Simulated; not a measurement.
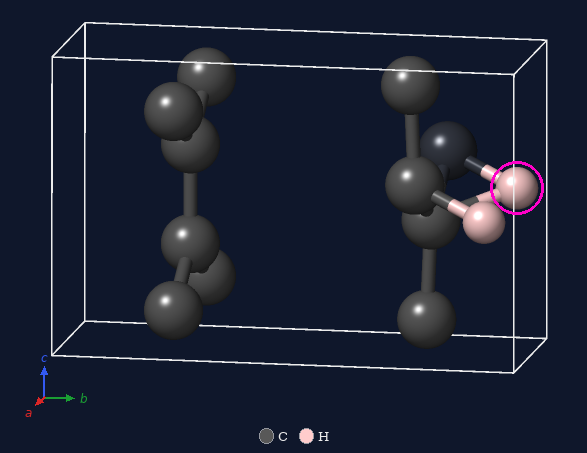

Figure: ball-and-stick view slightly off an axis. The box is the conventional unit cell; atoms on or close to its faces, edges and corners are drawn wherever they repeat. The neighbours of the ringed atom that lie outside the box are added in fainter colours.

Read off the composition.

Answer. HC8. The cell holds 1 H, 8 C, counting shared atoms by their share.

Identify the circled atom and its coordination.

Answer. It is the only hydrogen atom in the cell, bonded to two C in a bent arrangement.

What lattice type does the structure have?

Answer. Primitive monoclinic.

Name the space group.

Answer. P2 (No. 3), with C on 2e, C on 2e, C on 2e, C on 2e and H on 1b.

It goes back to a structure based on an entry of the Materials Project. The final geometry of a relaxation with the program, DFT PBE+D3(BJ), scalar-relativistic, plane waves, PAW is shown.

Run time: the PBE+D3(BJ) cell relaxation behind this (9 atoms in its input) took 44 s of wall time on 2 threads of Intel Xeon 6975P-C (Granite Rapids), with a peak memory of 0.66 GiB. The host was shared with other jobs. The program was a development build.
